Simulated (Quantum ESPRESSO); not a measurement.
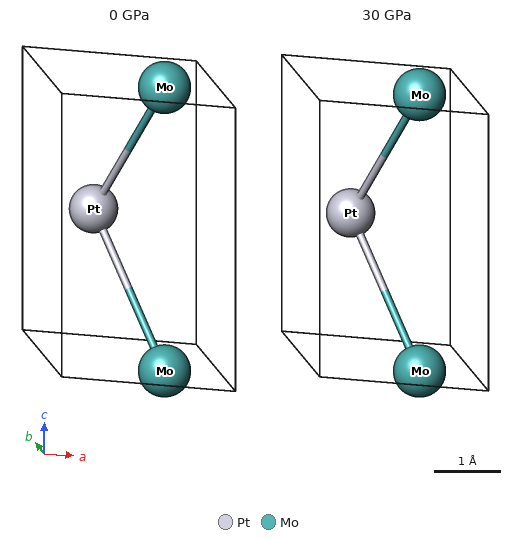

Crystalline MoPt (set up in P-6m2), relaxed (cell and atoms) at several target pressures. The picture shows the first and the last member. The picture is a ball-and-stick view of the cell of the calculation, seen slightly off an axis.

Computed with Quantum ESPRESSO 7.5: PBEsol, GBRV 1.5 PBEsol. (plane-wave cutoff 707.5 eV; k-point mesh 11 × 11 × 6; occupations fermi-dirac; smearing width 0.05 eV; no spin polarisation)

```tsv
pressure (GPa)	volume (Å³/atom)	a (Å)	c (Å)
0	14.947	2.776	4.478
2	14.847	2.770	4.469
5	?	?	?
10	14.485	2.746	4.437
20	14.093	2.720	4.400
30	13.753	2.697	4.368
```

Question: Estimate the missing row from the others, and compare with the calculation.

Answer: Murnaghan's form V = V₀(1 + B′P/B₀)^(−1/B′), with V₀ = 14.947 Å³ from the row at zero pressure, fits the other rows with B₀ = 296 GPa and B′ = 4.57 (largest miss 0.001 Å³). At 5 GPa it gives 14.947 × (1 + 4.57 × 5/296)^(−1/4.57) = 14.706 Å³ per atom. The calculation gives 14.706 Å³/atom (a = 2.760 Å, c = 4.457 Å). The estimate is right to the digits shown. From the first member to the last: Mo–Mo 2.776 → 2.697 Å, Pt–Pt 2.776 → 2.697 Å, Mo–Pt 2.754 → 2.682 Å.

The whole series:

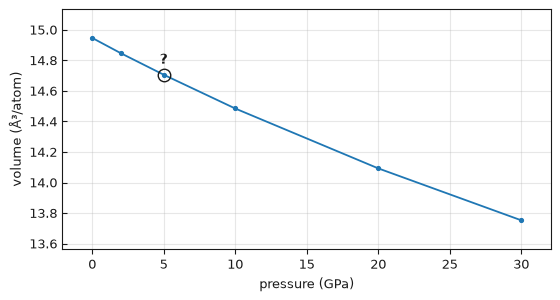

Cost: 6 timed runs behind this (PBEsol cell relaxation; inputs of 2 atoms) took 53 to 59 s of wall time each (median 54 s), on 2 MPI ranks of Intel Xeon 6975P-C (Granite Rapids). Launch command: `OMP_NUM_THREADS=1 mpirun -n 2 pw.x -nk 2 -in pw.in > pw.out`. The hosts were shared, so the times are rough.
